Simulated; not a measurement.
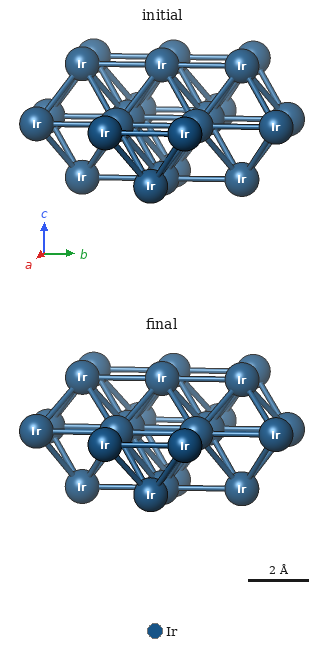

The structure of a slab of composition Ir (cut from the Fm-3m phase) before (top) and after (bottom) a constrained relaxation, at one scale.

A ball-and-stick model of the atoms within 5.0 Å of the atom that moves most (axes of the 1 × 3 repeat of the cell, outlined in the plane, without the vacuum (origin shifted)), seen from a free direction.

Case: stripe over 3 of 6 cells, two steps. 12 atoms are held fixed.

Computed with an electronic-structure code, DFT PBEsol, scalar-relativistic, plane waves, PAW.

The input:
```yaml
crystal:
  lattice:
    - [16.2504120812, 0.0, 0.0]
    - [0.0, 2.7084020135, 0.0]
    - [0.0, 0.0, 19.6605177198]
  atoms:
    - { symbol: Ir, position: [0.0, 0.0, 0.0762950407] }
    - { symbol: Ir, position: [0.0833333333, 0.5, 0.1737049593] }
    - { symbol: Ir, position: [0.1666666667, 0.0, 0.0762950407] }
    - { symbol: Ir, position: [0.25, 0.5, 0.1737049593] }
    - { symbol: Ir, position: [0.3333333333, 0.0, 0.0762950407] }
    - { symbol: Ir, position: [0.4166666667, 0.5, 0.1737049593] }
    - { symbol: Ir, position: [0.5, 0.0, 0.0762950407] }
    - { symbol: Ir, position: [0.5833333333, 0.5, 0.1737049593] }
    - { symbol: Ir, position: [0.6666666667, 0.0, 0.0762950407] }
    - { symbol: Ir, position: [0.75, 0.5, 0.1737049593] }
    - { symbol: Ir, position: [0.8333333333, 0.0, 0.0762950407] }
    - { symbol: Ir, position: [0.9166666667, 0.5, 0.1737049593] }
    - { symbol: Ir, position: [0.0, 0.0, 0.2711148778] }
    - { symbol: Ir, position: [0.0833333333, 0.5, 0.3685247964] }
    - { symbol: Ir, position: [0.1666666667, 0.0, 0.2711148778] }
    - { symbol: Ir, position: [0.25, 0.5, 0.3685247964] }
    - { symbol: Ir, position: [0.3333333333, 0.0, 0.2711148778] }
    - { symbol: Ir, position: [0.4166666667, 0.5, 0.3685247964] }
    - { symbol: Ir, position: [0.5, 0.0, 0.2711148778] }
    - { symbol: Ir, position: [0.5833333333, 0.5, 0.3685247964] }
    - { symbol: Ir, position: [0.6666666667, 0.0, 0.2711148778] }
    - { symbol: Ir, position: [0.75, 0.5, 0.3685247964] }
    - { symbol: Ir, position: [0.8333333333, 0.0, 0.2711148778] }
    - { symbol: Ir, position: [0.9166666667, 0.5, 0.3685247964] }
    - { symbol: Ir, position: [0.0, 0.0, 0.465934715] }
    - { symbol: Ir, position: [0.1666666667, 0.0, 0.465934715] }
    - { symbol: Ir, position: [0.3333333333, 0.0, 0.465934715] }
basis:
  ecutwfc: 420
kpoints:
  mp_grid: { grid: [2, 12, 1] }
hamiltonian:
  xc: pbesol
scf:
  occupations: { method: gaussian, width: 0.1 }
output:
  forces: true
  eigenvalues: true
  populations: true
  write_density: true
  write_potential: true
  elf: true
  volumetric_format: npy
relax:
  adjacent_minimum: "off"
  f_tol: 0.02
  max_steps: 45
  constraints: [{ sites: [0, 1, 2, 3, 4, 5, 6, 7, 8, 9, 10, 11] }]
efield:
  axis: 3
  dipole_correction: true
  ramp_width: 0.04
```

Launched with:
```bash
dft run input.yaml --threads 4 --pin off --max-ram 11264MiB --backend cpu --events-out ev --progress --plain --runs-dir out
```

**What changed between the two?**

The largest moves, 0.16 Å, are those of Ir25 and Ir27. Ir27 goes at 14° to the normal (−c side). The cell stays as it was. Some distances before and after: Ir18–Ir27 2.708 → 2.604 Å, Ir16–Ir27 2.708 → 2.606 Å, Ir14–Ir26 2.708 → 2.634 Å, Ir19–Ir20 2.708 → 2.642 Å. Over 4 accepted moves (5 points after the start) the energy falls by 0.518 eV per cell of the calculation. The largest force component left free by the constraints goes from 1.6 to 0.019 eV/Å. 1 step only repeated the SCF at the same geometry.

The PBEsol relaxation behind this (27 atoms in its input) took 16 min on 4 threads of AMD EPYC 7R43 (Zen 3), with a peak memory of 5.4 GiB. The host was shared, so the time is rough. The program was a development build.
